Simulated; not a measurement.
System: substitution (removed As, added Se) in AlAs.

Starting cell:
```yaml
crystal:
  lattice:
    - [4.04170, 0.00000, 0.00000]
    - [-2.02080, 3.50020, 0.00000]
    - [0.00000, 0.00000, 6.64120]
  atoms:
    - { symbol: Al, position: [0.33333, 0.66667, 0.00070] }
    - { symbol: Al, position: [0.66667, 0.33333, 0.50070] }
    - { symbol: As, position: [0.33333, 0.66667, 0.37530] }
    - { symbol: As, position: [0.66667, 0.33333, 0.87530] }
```

Method: charge states of a point defect in a periodic supercell, each relaxed, energies over the elements' standard states with the Fermi level at the host's valence band top, point-charge and potential alignment terms added, no band filling term, levels over that top; plane waves with PAW datasets; energies extrapolated to zero smearing. Level: PBE, allowed.

- host atoms in supercell: 36
- wave cutoff: 420 eV
- k mesh: 2×2×2
- occupations: Gaussian
- smearing width: 0.01 eV
- k shift: (0.5, 0.5, 0.5) (mesh steps)
- start displacement: 0.05 Å
- defect kind: substitution
- removed element: As
- added element: Se
- defect place: (0.3333, 0.6667, 0.3753) (fraction of the host cell vector)
- host gap: 1.695 eV
- static dielectric xx yy zz: (11.25, 11.25, 12.03)

Describe the result: the formation energy of each charge state against the Fermi level.

The stable charge changes at 1.60 eV (+1/0) above the valence band top. The lowest state is +1 at the valence band top, +1 at mid-gap and 0 at the conduction band bottom, 1.70 eV higher. With the Fermi level at mid-gap the formation energy is −0.1 eV against the elements' standard states.

```csv
charge,formation energy with the Fermi level at the valence band top (eV)
+1,-0.93
0,0.67
-1,2.58
```

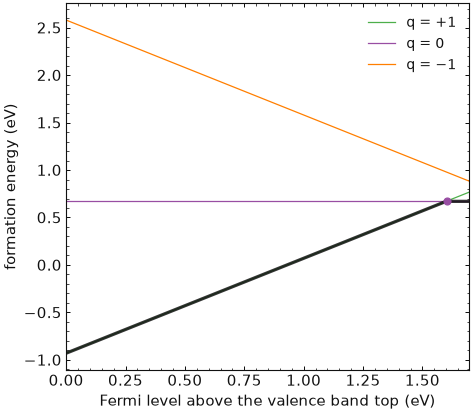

The thick line follows the lowest charge state; the axis spans the host's computed gap.

Caveats: a crossing between the sampled k points may be missed; charged cell in a neutralising background; coarse k mesh; fractional moment from partly filled bands; narrow smearing for a metal; potential alignment in doubt; random start near the defect, other minima possible; small supercell.

Wall time of the runs with 36 atoms in the input: PBE single point, 5.8 s on 4 threads of Intel Xeon 6975P-C (Granite Rapids); PBE relaxation (3 runs), 25 to 86 s each on 4 threads of AMD EPYC 9R45 (Zen 5). Launch command: `dft run input.yaml --threads 4 --pin off --max-ram 10240MiB --backend cpu --events-out ev --progress --plain --runs-dir out`. Each time covers all that its run computed. The machines were shared with other jobs. The program was a development build.
